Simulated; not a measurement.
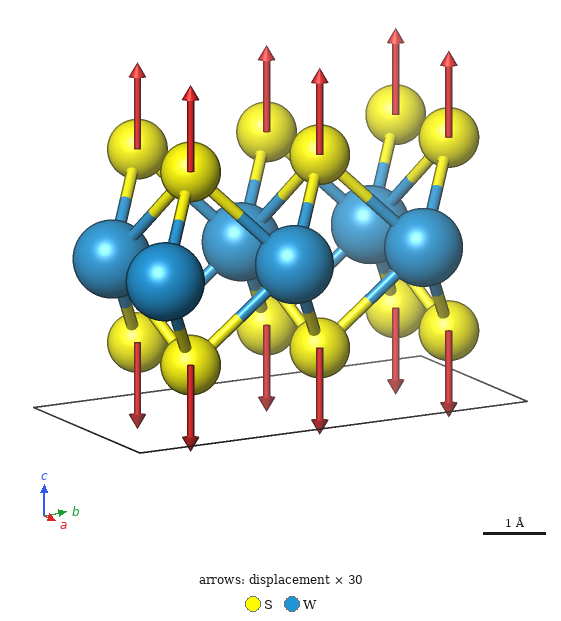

This is a relaxation of a slab of composition WS2. The starting structure is drawn; red arrows show the displacements, magnified 30 times.

A ball-and-stick model of the 2 × 3 repeat of the cell, outlined in the plane, without the vacuum, seen slightly off an axis.

Case: biaxial strain -0.040, atoms relaxed.

Level of theory: DFT PBE+D3(BJ), scalar-relativistic, plane waves, PAW. Settings: plane-wave cutoff 420 eV; k-point mesh 12 × 12 × 1; occupations gaussian; smearing width 0.02 eV; no spin polarisation; atoms relaxed in a fixed cell; force threshold 0.01 eV/Å; at most 40 steps.

**Which element moves most?**

Sulfur: up to 0.047 Å, against 0.000 Å for tungsten.

**What happened in the run?**

The largest moves relative to the layer's centre, 0.047 Å, are those of S atoms. W stays in place. The cell doesn't change. Some distances before and after: S–W 2.356 → 2.388 Å. The energy falls by 48.3 meV per cell of the calculation in 2 accepted moves (3 points after the start). The largest force component goes from 1 to 0.0024 eV/Å. 1 step only repeated the SCF at the same geometry.

The PBE+D3(BJ) relaxation behind this (3 atoms in its input) took 41 s (wall time) on one thread of Arm Neoverse V2, with a peak memory of 0.44 GiB. The command was `dft run input.yaml --threads 1 --pin off --max-ram 2560MiB --backend cpu --events-out ev --progress --plain --runs-dir out`. The host was shared, and the program was a development build.
